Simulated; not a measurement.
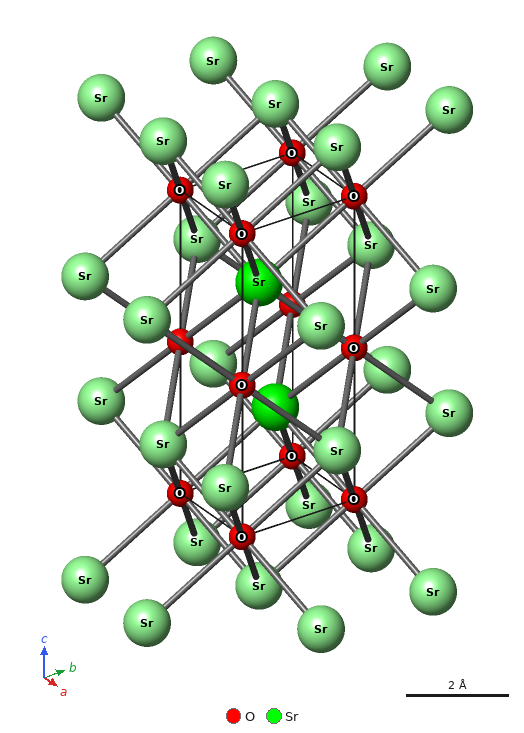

Drawn in the ball-and-stick manner and seen slightly off an axis. The edges of the unit cell are marked. Atoms of adjacent cells appear where they bond to atoms in the box, in fainter colours.

SrO, a = 3.548 Å, b = 3.622 Å, c = 6.208 Å, α = 90.00°, β = 90.00°, γ = 122.07°. Strictly the space group is P2_1/m (No. 11, within 0.01 Å). It is a distorted form of a primitive hexagonal structure, space group P6_3/mmc (No. 194) within 0.45 Å: anti-NiAs type. Starting structure: a structure listed in the Materials Project. The cell was then strained or its atoms displaced on purpose. The program was used for an electronic-structure calculation on it.

This one geometry was computed with an electronic-structure code (DFT, plane waves, PAW) at three levels of theory: HSE06, r2SCAN and PBE. It was relaxed with r2SCAN and then strained.

Question: Which level gives the highest pressure at this volume, and what does that say about its equilibrium volume?

Answer: Highest: PBE (1.9 GPa), which points to the largest equilibrium volume. Lowest, with the smallest volume: HSE06 (-0.3 GPa) and r2SCAN (0.1 GPa). Levels within 0.5 GPa of each other can't be told apart.

Question: How does the band gap change with the level of theory?

Answer: PBE: a gap of 3.08 eV, indirect; r2SCAN: a gap of 3.52 eV, indirect; HSE06: a gap of 4.53 eV, indirect, though the smallest direct gap is only 7 meV larger.

Question: Collect the results in a table.

Answer:
| level | cutoff (eV) | k-mesh of the run's cell | gap (eV) | pressure (GPa) |
| --- | --- | --- | --- | --- |
| HSE06 | 420 | 6×6×4 | 4.53 | -0.3 |
| r2SCAN | 500 | 12×12×4 | 3.52 | 0.1 |
| PBE | 420 | 12×12×4 | 3.08 | 1.9 |

Gaps are taken on the k-mesh, the band path or extra points of each run.

Wall times with 4 atoms in the input: PBE single point, 11 s; r2SCAN single point, 25 s; HSE06 single point, 1.7 min. They ran on 4 threads of Arm Neoverse N1. Launch command: `dft run input.yaml --threads 4 --pin off --max-ram 3686MiB --backend cpu --events-out ev --progress --plain --runs-dir out`. Each time covers all that its run computed. The hosts were shared, and the program was a development build.
